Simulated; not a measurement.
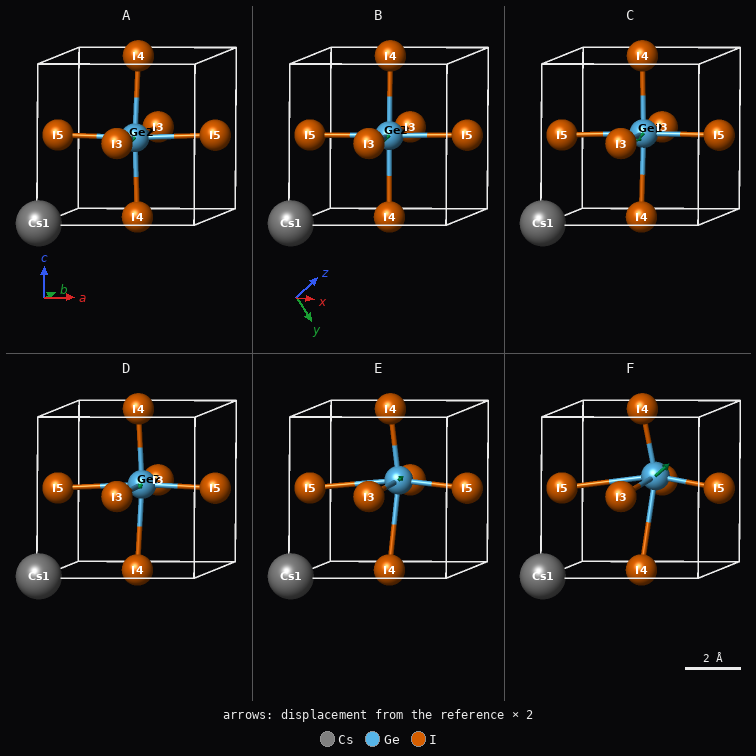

A scan of solid CsGeI3 (R3m) along one coordinate. The picture is a ball-and-stick view of the cell of the calculation, seen slightly off an axis. Green arrows: displacements from the reference.

The calculation used an electronic-structure code, DFT LDA, scalar-relativistic, plane waves, PAW. Set-up: plane-wave cutoff 420 eV; k-point mesh 6 × 6 × 6; occupations gaussian; smearing width 0.05 eV; no spin polarisation. Energies (free energies at the smearing named) are counted from the cell as listed in its source, which wasn't relaxed.

**What is being scanned?**

The whole Ge sublattice is shifted rigidly, along Cartesian [0 0 1], all else fixed. In the frames the displacement is −0.50 Å (A), −0.375 Å (B), −0.25 Å (C), −0.125 Å (D), 0.125 Å (E), 0.375 Å (F). Their energies are 71 meV/cell, 76 meV/cell, 52 meV/cell, 16 meV/cell, 34 meV/cell, 338 meV/cell.

Cost: 10 of the runs behind this (LDA single point; inputs of 5 atoms) took 24 to 46 s of wall time each (median 26 s), on one thread of Arm Neoverse V1 or Arm Neoverse V2. The hosts were shared with other jobs. The program was a development build.
